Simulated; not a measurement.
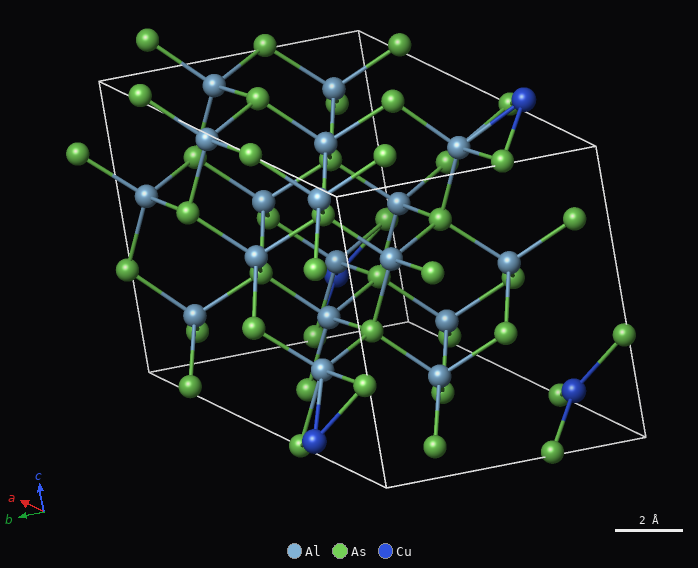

The image is a ball-and-stick drawing of a crystal, viewed from a general direction. Lines trace the edges of the simulation cell. Some atoms of the next cells are drawn as well. Cell: a = 9.649 Å, b = 9.649 Å, c = 9.649 Å, α = 77.85°, β = 77.85°, γ = 77.85°.

The compound is Al18CuAs18. The space group is R3m (No. 160); the lattice is rhombohedral (trigonal R). The cell comprises 1 formula unit: 18 Al, 1 Cu, 18 As. Cu is surrounded by three Al and three As (about 2.5 Å to Al, 2.4 Å to As). The numbers of neighbours within bonding distance are Al 4 to 5 (mean 4.2) and As 4 to 5 (mean 4.2). The bonds build a three-dimensional framework.

The initial geometry was a structure listed in the Materials Project, repeated into a supercell with a point defect put in. The atoms were relaxed in a fixed cell with the program, DFT PBE, scalar-relativistic, plane waves, PAW.

Cost: the PBE relaxation behind this (37 atoms in its input) needed 6.2 min of wall time on 4 threads of Intel Xeon Platinum 8488C (Sapphire Rapids), with a peak memory of 3.8 GiB. The host was shared with other jobs. The program was a development build.
